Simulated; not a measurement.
NiSi$_{31}$ (charge +1): geometry relaxation (part 3 of 3)

Continued. System: NiSi$_{31}$ (defect cell, 32 atoms in the cell, total charge +1). Method: DFT PBEsol, scalar-relativistic, plane waves, PAW, spin-polarised; cutoff 420 eV, 3×3×3 k-mesh, Gaussian smearing of 0.02 eV, collinear spins. The structure derives from a Materials Project entry. It belongs to a series of runs on one base structure; here: Ni on a Si site (b), charge +1, atoms relaxed at the host's cell.

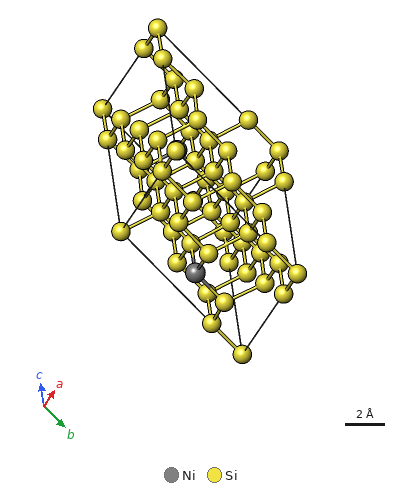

*The geometry at step 2 of the log (ball-and-stick view of the cell of the calculation, seen at an oblique angle).*

### Output, continued
```
--- Relaxed structure (3 steps of the walk, 3 accepted, 0 SCFs on fresh bases) ---
  F+E_penalty+E_count = -25075.76384324 eV   max|allowed force component| = 8.930e-3 eV/Å
  atoms:
    - { symbol: Ni, position: [0.24999999999999994, 0.49999999999999994, 0.0] }
    - { symbol: Si, position: [0.24999999999999997, 0.747629423934452, 0.7503429922079451] }
    - { symbol: Si, position: [0.24999999999999994, 0.0, 0.49999999999999994] }
    - { symbol: Si, position: [0.497629423934452, 0.250342992207945, 0.0] }
    - { symbol: Si, position: [0.24999999999999994, 0.2503429922079451, 0.24762942393445206] }
    - { symbol: Si, position: [0.497629423934452, 0.4999999999999999, 0.7503429922079451] }
    - { symbol: Si, position: [0.49965700779205474, 0.7496570077920547, 0.49728643172650694] }
    - { symbol: Si, position: [0.7499999999999999, 0.0, 0.0] }
    - { symbol: Si, position: [0.49965700779205485, -0.002713568273493089, 0.24965700779205488] }
    - { symbol: Si, position: [0.752713568273493, 0.2523705760655479, 0.7523705760655478] }
    - { symbol: Si, position: [0.7499999999999999, 0.49999999999999994, 0.49999999999999994] }
    - { symbol: Si, position: [0.000342992207944981, 0.747629423934452, 0.0] }
    - { symbol: Si, position: [0.7472864317265068, 0.7496570077920547, 0.2496570077920548] }
    - { symbol: Si, position: [0.002370576065547969, 0.00271356827349295, 0.7523705760655478] }
    - { symbol: Si, position: [0.0023705760655478997, 0.25237057606554786, 0.5027135682734931] }
    - { symbol: Si, position: [0.00034299220794517526, 0.5, 0.24762942393445214] }
    - { symbol: Si, position: [0.009168341272675157, 0.2591683412726751, 0.759168341272675] }
    - { symbol: Si, position: [0.0008732595542344009, 0.49999999999999994, 0.4998970386451442] }
    - { symbol: Si, position: [-0.0009762209090900809, 0.7491267404457655, 0.2491267404457656] }
    - { symbol: Si, position: [0.25, -0.00010296135485565738, 0.7508732595542343] }
    - { symbol: Si, position: [0.0008732595542343764, -0.00010296135485574125, 0.0] }
    - { symbol: Si, position: [0.25, 0.25087325955423434, 0.4998970386451441] }
    - { symbol: Si, position: [0.25, 0.49999999999999994, 0.24083165872732487] }
    - { symbol: Si, position: [0.49912674044576555, 0.7491267404457654, 0.7490237790909098] }
    - { symbol: Si, position: [0.25, 0.7408316587273248, 0.0] }
    - { symbol: Si, position: [0.5009762209090901, 0.0001029613548557671, 0.5001029613548557] }
    - { symbol: Si, position: [0.49912674044576555, 0.24902377909090986, 0.2491267404457656] }
    - { symbol: Si, position: [0.7498970386451442, 0.4999999999999999, 0.7508732595542343] }
    - { symbol: Si, position: [0.4908316587273248, 0.4999999999999999, 0.0] }
    - { symbol: Si, position: [0.7501029613548557, 0.75097622090909, 0.5001029613548558] }
    - { symbol: Si, position: [0.7501029613548557, 0.0001029613548557129, 0.2509762209090901] }
    - { symbol: Si, position: [0.7498970386451442, 0.25087325955423445, 0.0] }
--- Löwdin populations: 32 sites ---
  site symbol       q [e]    m [muB]
     0     Ni     17.5556     0.0770
     1     Si      3.9350     0.0028
     2     Si      3.9327     0.0039
     3     Si      3.9350     0.0028
     4     Si      3.9350     0.0028
     5     Si      3.9350     0.0028
     6     Si      3.9350     0.0028
     7     Si      3.9327     0.0039
     8     Si      3.9350     0.0028
     9     Si      3.9350     0.0028
    10     Si      3.9327     0.0039
    11     Si      3.9350     0.0028
    12     Si      3.9350     0.0028
    13     Si      3.9350     0.0028
    14     Si      3.9350     0.0028
    15     Si      3.9350     0.0028
    16     Si      3.9992     0.0393
    17     Si      3.9300     0.0025
    18     Si      3.9300     0.0025
    19     Si      3.9300     0.0025
    20     Si      3.9300     0.0025
    21     Si      3.9300     0.0025
    22     Si      3.9992     0.0393
    23     Si      3.9300     0.0025
    24     Si      3.9992     0.0393
    25     Si      3.9300     0.0025
    26     Si      3.9300     0.0025
    27     Si      3.9300     0.0025
    28     Si      3.9992     0.0393
    29     Si      3.9300     0.0025
    30     Si      3.9300     0.0025
    31     Si      3.9300     0.0025
  spilling = 0.009008 (of n_electrons = 141.000000)
```

### File populations.tsv
```
# site	symbol	l	j	q_up	q_dn
# orbitals = lowdin
# n_electrons = 141.000000
# spilling = 0.009008
0	Ni	0_3S	-	0.993690	0.993696
0	Ni	0_4S	-	0.336345	0.335122
0	Ni	1_3P	-	2.994585	2.993989
0	Ni	2_3D	-	4.491657	4.416469
1	Si	0_3S	-	0.597845	0.597499
1	Si	1_3P	-	1.371052	1.368554
2	Si	0_3S	-	0.598921	0.598249
2	Si	1_3P	-	1.369406	1.366156
3	Si	0_3S	-	0.597845	0.597499
3	Si	1_3P	-	1.371052	1.368554
4	Si	0_3S	-	0.597845	0.597499
4	Si	1_3P	-	1.371052	1.368554
5	Si	0_3S	-	0.597845	0.597499
5	Si	1_3P	-	1.371052	1.368554
6	Si	0_3S	-	0.597845	0.597499
6	Si	1_3P	-	1.371052	1.368554
7	Si	0_3S	-	0.598921	0.598249
7	Si	1_3P	-	1.369406	1.366156
8	Si	0_3S	-	0.597845	0.597499
8	Si	1_3P	-	1.371052	1.368554
9	Si	0_3S	-	0.597845	0.597499
9	Si	1_3P	-	1.371052	1.368554
10	Si	0_3S	-	0.598921	0.598249
10	Si	1_3P	-	1.369406	1.366156
11	Si	0_3S	-	0.597845	0.597499
11	Si	1_3P	-	1.371052	1.368554
12	Si	0_3S	-	0.597845	0.597499
12	Si	1_3P	-	1.371052	1.368554
13	Si	0_3S	-	0.597845	0.597499
13	Si	1_3P	-	1.371052	1.368554
14	Si	0_3S	-	0.597845	0.597499
14	Si	1_3P	-	1.371052	1.368554
15	Si	0_3S	-	0.597845	0.597499
15	Si	1_3P	-	1.371052	1.368554
16	Si	0_3S	-	0.646631	0.640056
16	Si	1_3P	-	1.372637	1.339885
17	Si	0_3S	-	0.595989	0.595355
17	Si	1_3P	-	1.370267	1.368384
18	Si	0_3S	-	0.595989	0.595355
18	Si	1_3P	-	1.370267	1.368384
19	Si	0_3S	-	0.595989	0.595355
19	Si	1_3P	-	1.370267	1.368384
20	Si	0_3S	-	0.595989	0.595355
20	Si	1_3P	-	1.370267	1.368384
21	Si	0_3S	-	0.595989	0.595355
21	Si	1_3P	-	1.370267	1.368384
22	Si	0_3S	-	0.646631	0.640056
22	Si	1_3P	-	1.372637	1.339885
23	Si	0_3S	-	0.595989	0.595355
23	Si	1_3P	-	1.370267	1.368384
24	Si	0_3S	-	0.646631	0.640056
24	Si	1_3P	-	1.372637	1.339885
25	Si	0_3S	-	0.595989	0.595355
25	Si	1_3P	-	1.370267	1.368384
26	Si	0_3S	-	0.595989	0.595355
26	Si	1_3P	-	1.370267	1.368384
27	Si	0_3S	-	0.595989	0.595355
27	Si	1_3P	-	1.370267	1.368384
28	Si	0_3S	-	0.646631	0.640056
28	Si	1_3P	-	1.372637	1.339885
29	Si	0_3S	-	0.595989	0.595355
29	Si	1_3P	-	1.370267	1.368384
30	Si	0_3S	-	0.595989	0.595355
30	Si	1_3P	-	1.370267	1.368384
31	Si	0_3S	-	0.595989	0.595355
31	Si	1_3P	-	1.370267	1.368384
```

### Trajectory as extended XYZ (Å, eV, eV/Å), 3 frames, from step=1 to step=3
```
32
Lattice="-5.4338 5.4338 5.4338 5.4338 -5.4338 5.4338 5.4338 5.4338 -5.4338" Properties=species:S:1:pos:R:3:forces:R:3 step=1 energy=-25075.73638
Ni    1.3585   -1.3585    4.0754    0.0000   0.0000   0.0000
Si    6.7969    1.3770    1.3399   -0.1482  -0.0035   0.0035
Si    1.3585    4.0754   -1.3585    0.0000   0.0000   0.0000
Si   -1.3399    1.3399    4.0800   -0.0035   0.0035  -0.1482
Si    1.3630    1.3399    1.3770   -0.1482   0.0035  -0.0035
Si    4.0939    4.0800    1.3399   -0.0035  -0.1482   0.0035
Si    4.0568    1.3399    4.0708    0.0035   0.0035   0.1482
Si   -4.0754    4.0754    4.0754    0.0000   0.0000   0.0000
Si   -1.3770    4.0708    1.3399    0.0035   0.1482   0.0035
Si    1.3539    6.8108    1.3770    0.1482  -0.0035  -0.0035
Si    1.3585    4.0754    4.0754    0.0000   0.0000   0.0000
Si    4.0568   -4.0568    4.0800    0.0035  -0.0035  -0.1482
Si    1.3539    1.3399    6.7738    0.1482   0.0035   0.0035
Si    4.0939    4.0708   -4.0568   -0.0035   0.1482  -0.0035
Si    4.0939    1.3770   -1.3630   -0.0035  -0.0035   0.1482
Si    4.0568   -1.3539    1.3770    0.0035  -0.1482  -0.0035
Si    5.5006    2.7837   -2.6502   -0.1453  -0.1453  -0.1453
Si    5.4296    0.0067    0.0043    0.0141   0.0815  -0.0141
Si    5.4271   -2.7212    2.7126   -0.0815   0.0141   0.0141
Si    2.7236    5.4381   -2.7212    0.0815  -0.0141   0.0141
Si   -0.0043    0.0043    0.0067    0.0141  -0.0141   0.0815
Si    2.7236    2.7126    0.0043    0.0815   0.0141  -0.0141
Si    2.6502   -0.0667    2.7837    0.1453   0.1453  -0.1453
Si    5.4296    2.7126    2.7102    0.0141   0.0141  -0.0815
Si    2.6502   -2.6502    5.3671    0.1453  -0.1453   0.1453
Si   -0.0067    5.4381    0.0043   -0.0815  -0.0141  -0.0141
Si   -0.0043    2.7102    2.7126    0.0141  -0.0815   0.0141
Si    2.7212    5.4406    2.7126   -0.0141   0.0815   0.0141
Si    0.0667   -0.0667    5.3671   -0.1453   0.1453   0.1453
Si    2.7212    2.7102    5.4381   -0.0141  -0.0815  -0.0141
Si   -2.7126    5.4381    2.7102   -0.0141  -0.0141  -0.0815
Si   -2.7126    2.7126    5.4406   -0.0141   0.0141   0.0815
32
Lattice="-5.4338 5.4338 5.4338 5.4338 -5.4338 5.4338 5.4338 5.4338 -5.4338" Properties=species:S:1:pos:R:3:forces:R:3 step=2 energy=-25075.75894
Ni    1.3585   -1.3585    4.0754    0.0000   0.0000   0.0000
Si    6.7837    1.3757    1.3413   -0.0274   0.0017  -0.0017
Si    1.3585    4.0754   -1.3585    0.0000   0.0000   0.0000
Si   -1.3413    1.3413    4.0668    0.0017  -0.0017  -0.0274
Si    1.3499    1.3413    1.3757   -0.0274  -0.0017   0.0017
Si    4.0926    4.0668    1.3413    0.0017  -0.0274  -0.0017
Si    4.0582    1.3413    4.0839   -0.0017  -0.0017   0.0274
Si   -4.0754    4.0754    4.0754    0.0000   0.0000   0.0000
Si   -1.3757    4.0839    1.3413   -0.0017   0.0274  -0.0017
Si    1.3670    6.8095    1.3757    0.0274   0.0017   0.0017
Si    1.3585    4.0754    4.0754    0.0000   0.0000   0.0000
Si    4.0582   -4.0582    4.0668   -0.0017   0.0017  -0.0274
Si    1.3670    1.3413    6.7751    0.0274  -0.0017  -0.0017
Si    4.0926    4.0839   -4.0582    0.0017   0.0274   0.0017
Si    4.0926    1.3757   -1.3499    0.0017   0.0017   0.0274
Si    4.0582   -1.3670    1.3757   -0.0017  -0.0274   0.0017
Si    5.4924    2.7755   -2.6584   -0.0809  -0.0809  -0.0809
Si    5.4276    0.0035    0.0062    0.0066   0.0201  -0.0066
Si    5.4303   -2.7231    2.7107   -0.0201   0.0066   0.0066
Si    2.7204    5.4401   -2.7231    0.0201  -0.0066   0.0066
Si   -0.0062    0.0062    0.0035    0.0066  -0.0066   0.0201
Si    2.7204    2.7107    0.0062    0.0201   0.0066  -0.0066
Si    2.6584   -0.0585    2.7755    0.0809   0.0809  -0.0809
Si    5.4276    2.7107    2.7134    0.0066   0.0066  -0.0201
Si    2.6584   -2.6584    5.3753    0.0809  -0.0809   0.0809
Si   -0.0035    5.4401    0.0062   -0.0201  -0.0066  -0.0066
Si   -0.0062    2.7134    2.7107    0.0066  -0.0201   0.0066
Si    2.7231    5.4374    2.7107   -0.0066   0.0201   0.0066
Si    0.0585   -0.0585    5.3753   -0.0809   0.0809   0.0809
Si    2.7231    2.7134    5.4401   -0.0066  -0.0201  -0.0066
Si   -2.7107    5.4401    2.7134   -0.0066  -0.0066  -0.0201
Si   -2.7107    2.7107    5.4374   -0.0066   0.0066   0.0201
32
Lattice="-5.4338 5.4338 5.4338 5.4338 -5.4338 5.4338 5.4338 5.4338 -5.4338" Properties=species:S:1:pos:R:3:forces:R:3 step=3 energy=-25075.76384
Ni    1.3585   -1.3585    4.0754    0.0000   0.0000   0.0000
Si    6.7813    1.3732    1.3437    0.0046   0.0065  -0.0065
Si    1.3585    4.0754   -1.3585    0.0000   0.0000   0.0000
Si   -1.3437    1.3437    4.0644    0.0065  -0.0065   0.0046
Si    1.3474    1.3437    1.3732    0.0046  -0.0065   0.0065
Si    4.0901    4.0644    1.3437    0.0065   0.0046  -0.0065
Si    4.0606    1.3437    4.0864   -0.0065  -0.0065  -0.0046
Si   -4.0754    4.0754    4.0754    0.0000   0.0000   0.0000
Si   -1.3732    4.0864    1.3437   -0.0065  -0.0046  -0.0065
Si    1.3695    6.8070    1.3732   -0.0046   0.0065   0.0065
Si    1.3585    4.0754    4.0754    0.0000   0.0000   0.0000
Si    4.0606   -4.0606    4.0644   -0.0065   0.0065   0.0046
Si    1.3695    1.3437    6.7775   -0.0046  -0.0065  -0.0065
Si    4.0901    4.0864   -4.0606    0.0065  -0.0046   0.0065
Si    4.0901    1.3732   -1.3474    0.0065   0.0065  -0.0046
Si    4.0606   -1.3695    1.3732   -0.0065   0.0046   0.0065
Si    5.4837    2.7667   -2.6671   -0.0089  -0.0089  -0.0089
Si    5.4285    0.0042    0.0053    0.0015  -0.0068  -0.0015
Si    5.4296   -2.7222    2.7116    0.0068   0.0015   0.0015
Si    2.7211    5.4391   -2.7222   -0.0068  -0.0015   0.0015
Si   -0.0053    0.0053    0.0042    0.0015  -0.0015  -0.0068
Si    2.7211    2.7116    0.0053   -0.0068   0.0015  -0.0015
Si    2.6671   -0.0498    2.7667    0.0089   0.0089  -0.0089
Si    5.4285    2.7116    2.7127    0.0015   0.0015   0.0068
Si    2.6671   -2.6671    5.3840    0.0089  -0.0089   0.0089
Si   -0.0042    5.4391    0.0053    0.0068  -0.0015  -0.0015
Si   -0.0053    2.7127    2.7116    0.0015   0.0068   0.0015
Si    2.7222    5.4380    2.7116   -0.0015  -0.0068   0.0015
Si    0.0498   -0.0498    5.3840   -0.0089   0.0089   0.0089
Si    2.7222    2.7127    5.4391   -0.0015   0.0068  -0.0015
Si   -2.7116    5.4391    2.7127   -0.0015  -0.0015   0.0068
Si   -2.7116    2.7116    5.4380   -0.0015   0.0015  -0.0068
```

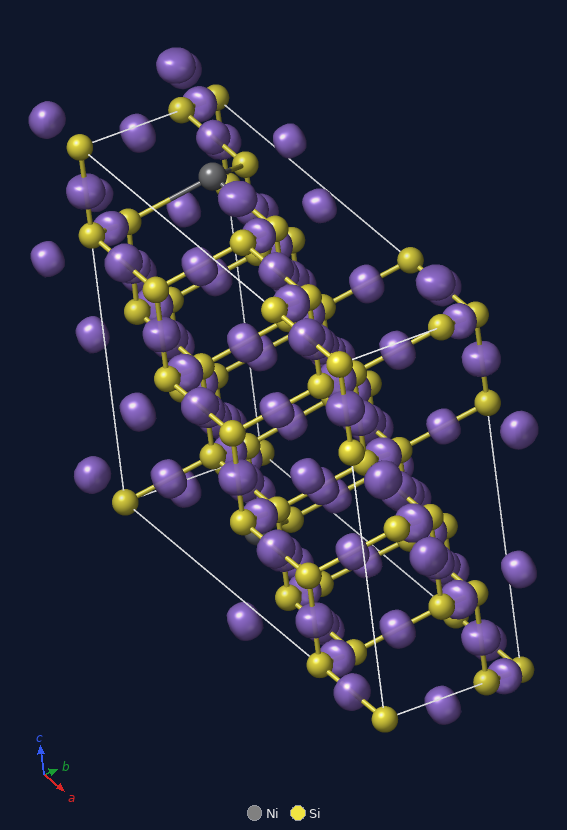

*Isosurface of the ELF at 0.9 (purple), seen slightly off an axis. Only the valence region is drawn (cores and ρ < 0.01 e/Å³ removed). Sticks mark near contacts. The outline is the calculation cell.*

Values along some short contacts: Si–Ni (2.27 Å): the ELF is about 0.60 at the midpoint. Si–Si (2.34 Å): the ELF peaks at about 0.95 between the atoms, which marks a covalent bond. In a PAW calculation such maps are meaningful between the atoms, not at the nuclei.

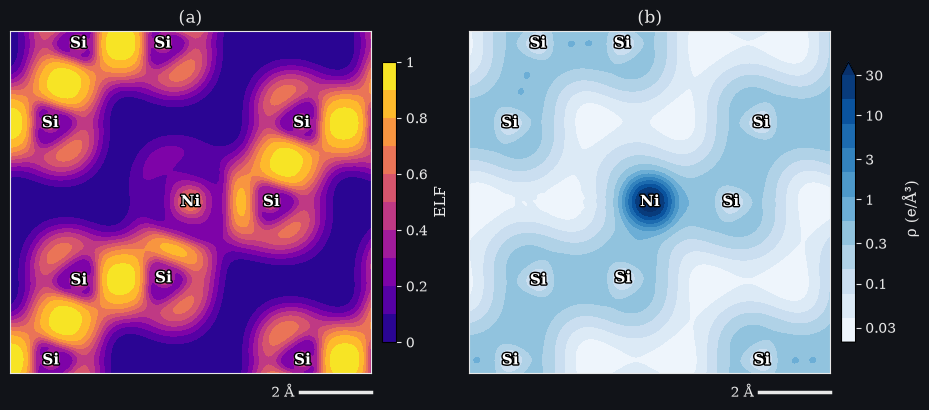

*(a) ELF; (b) valence charge density (pseudo) on the (11̄0) plane of the calculation cell.*

Atoms in the plane: Ni and Si. Si–Ni (2.27 Å): ρ is about 0.54 e/Å³ halfway; the ELF is about 0.60 at the midpoint. Away from the nuclei the density in this plane falls to 0.02 e/Å³ at its lowest. The strong features right at Ni lie inside the PAW spheres (semicore, d or f shells) and say nothing about bonding.

### Key numbers

```tsv
quantity	value
outcome	converged
electrons treated	141
free energy	−25075.7638 eV
Fermi energy	6.043 eV
gap on the k-point mesh	none (metallic)
net moment of the cell	0.33 μB
integrated absolute moment	0.34 μB
final volume	641.77 Å³
largest force (length of the vector) at the end	0.015 eV/Å
wall time	99 s (CPU time 5.9 min)
peak memory	1.8 GiB
```

Hardware: 4 threads of Arm Neoverse V2. The machine was shared, and the program was a development build.
